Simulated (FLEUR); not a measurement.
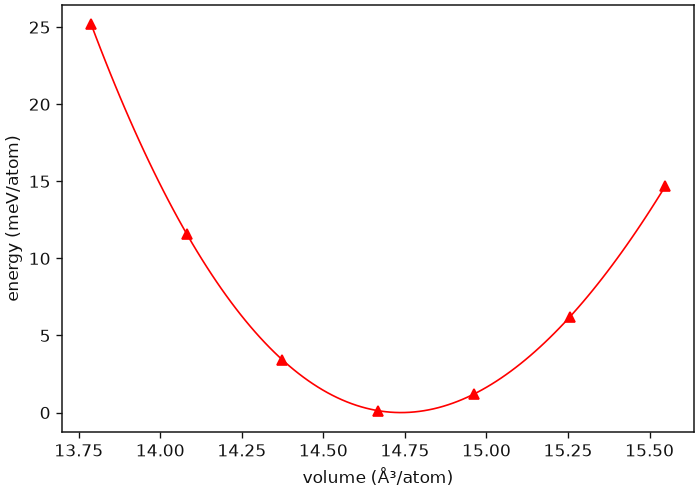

The picture above shows the energy against volume.

How it was computed, with FLEUR MaX-R8.1 (later development tree): all-electron LAPW DFT, no spin polarisation; energies at scaled volumes of the given cell, shape and fractions fixed, counted from the fit's minimum, third-order Birch-Murnaghan fit. Level: PBEsol.

Question: For which of these solids was it computed?
A. Ge, P6_3/mmc (No. 194)
B. KI, Fm-3m (No. 225)
C. Si, P6/mmm (No. 191)

Answer: C, Si: energy from 0.12 meV/atom to 25.19 meV/atom, V0 14.74 Å³/atom, B0 117 GPa. The others give: Ge, energy from 0.03 meV/atom to 18.79 meV/atom, V0 22.82 Å³/atom, B0 66.6 GPa; KI, energy from 0.03 meV/atom to 10.42 meV/atom, V0 43.01 Å³/atom, B0 12.2 GPa.

For Ge, limits of the calculation: the atomic fractions, and in a volume scan the shape, are frozen while scaling, which makes layered, chain and framework solids too stiff.

For Si, limits of the calculation: the atomic fractions, and in a volume scan the shape, are frozen while scaling, which makes layered, chain and framework solids too stiff.
